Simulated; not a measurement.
**ScPd3: densities and their changes**

Space group Pm-3m; the calculation finds a residual pressure of about 3 GPa at this fixed cell.

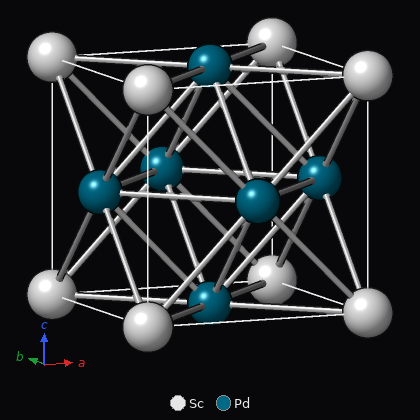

The conventional cell.

The calculation's input:

```
crystal:
  lattice:
    - [3.982, 0.0, 0.0]
    - [0.0, 3.982, 0.0]
    - [0.0, 0.0, 3.982]
  atoms:
    - { symbol: Sc, position: [0.0, 0.0, 0.0] }
    - { symbol: Pd, position: [0.0, 0.5, 0.5] }
    - { symbol: Pd, position: [0.5, 0.0, 0.5] }
    - { symbol: Pd, position: [0.5, 0.5, 0.0] }
basis:
  ecutwfc: 420
  fft_grid_basis: typed
kpoints:
  mp_grid: { grid: [8, 8, 8] }
hamiltonian:
  xc: pbe
  pseudopotentials: { kind: paw }
scf:
  occupations: { method: gaussian, width: 0.05 }
output:
  forces: true
  stress: true
  eigenvalues: true
  bader: true
  write_density: true
  volumetric_format: npy
  elf: true
```

Run with:

```sh
dft run input.yaml --threads 1 --pin off --max-ram 2560MiB --backend cpu --events-out ev --progress --plain --runs-dir out
```

The picture shows the conventional cell (a = 3.98 Å, b = 3.98 Å, c = 3.98 Å, α = 90.00°, β = 90.00°, γ = 90.00°).

Computed with an electronic-structure code, DFT PBE, scalar-relativistic, plane waves, PAW.

Core electrons are frozen (PAW), so the maps are meaningful between the atoms, not at the nuclei.

### 1. Bonding charge

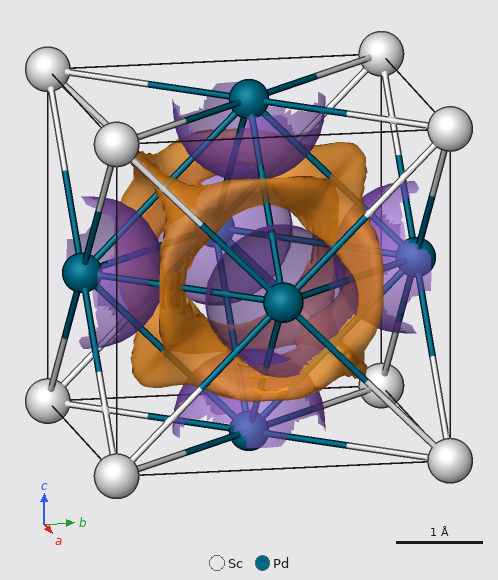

Density of the crystal less the sum of free-atom densities: orange surfaces at +0.05 and purple ones at −0.05 e/Å³, in the conventional cell seen slightly off an axis (the regions close to the nuclei are left out). Cores are masked to 1.0 Å (Sc) and 0.9 Å (Pd).

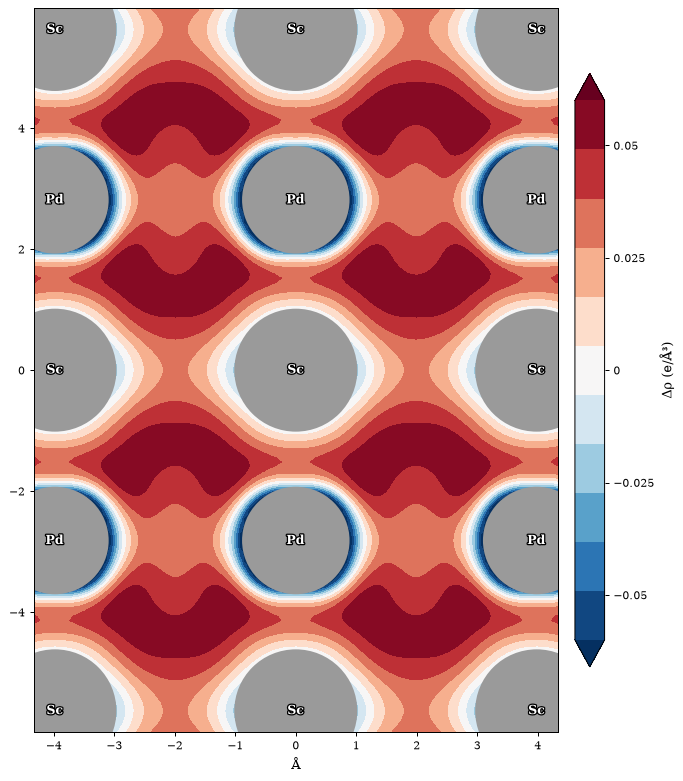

Second picture: a map on the (101) plane of the conventional cell, with grey discs over the atomic cores.

> Read the map: where is density gained and where lost?

Pd–Pd (2.82 Å): Δρ is +0.05 e/Å³ at the midpoint (this contact isn't in the plane drawn).
- Pd–Sc (2.82 Å): Δρ is +0.03 e/Å³ at the midpoint.
- Over the whole cell, outside the masked cores, the largest gain, 0.06 e/Å³, lies 1.6 Å from a palladium nucleus and 2.0 Å from a scandium one, and the largest loss lies at the edge of the masked core of Pd.
- The rearranged charge, half the integral of |Δρ|, is about 0.35 e an atom.

### 2. States by energy

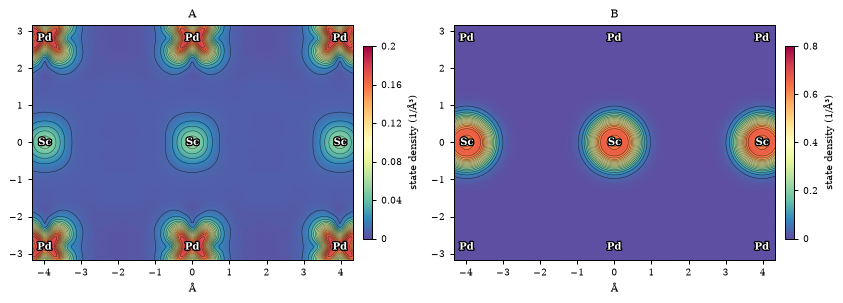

ScPd3: densities of the states in two energy windows, on the (101) plane of the conventional cell.

> The windows, about the Fermi level, are −27.91 to −27.81 eV and −0.25 to +0.25 eV. Which panel shows which?

Panel A: −0.25 to +0.25 eV, the states at the Fermi level, mainly Pd 4d (70 %), Sc 3d (15 %) and Sc 4s (10 %).
Panel B: −27.91 to −27.81 eV, a separate group of bands (semicore or deep states), mainly Sc 3p (over 95 %).
The characters are Löwdin shares on a minimal set of atomic orbitals.

### 3. Change of volume

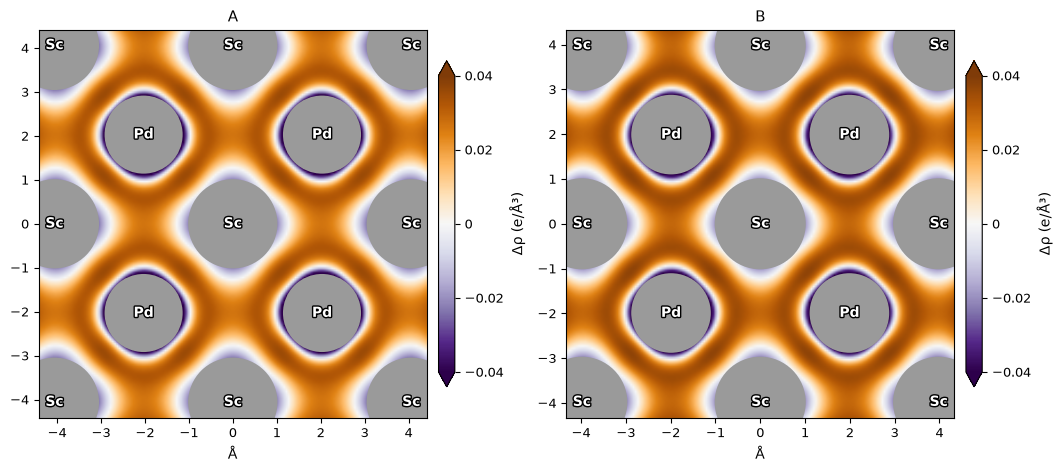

ScPd3: deformation density on the (010) plane of the conventional cell at two volumes, with the same fractional coordinates and one colour scale. Grey discs cover the cores. Panel A has 106 % of the volume of panel B.

> How do bonds, bonding charge and pressure respond to this change of volume?

From B to A, Pd–Sc goes from 2.82 to 2.87 Å, and Δρ at its midpoint from +0.035 to +0.032 e/Å³.
The pressure is 2.8 GPa in B and −5.3 GPa in A.
The rearranged charge is 0.35 e an atom in B and 0.35 e in A.

### 4. Putting it together

The two pressures give a mean stiffness −ΔP/Δln V of about 138 GPa over this range, with the atoms held at their fractional positions.

Cost: 3 timed runs behind this (inputs of 4 atoms) took 7.3 to 29 s of wall time each, on one thread of Arm Neoverse N1. The hosts were shared, so the times are rough. The program was a development build.
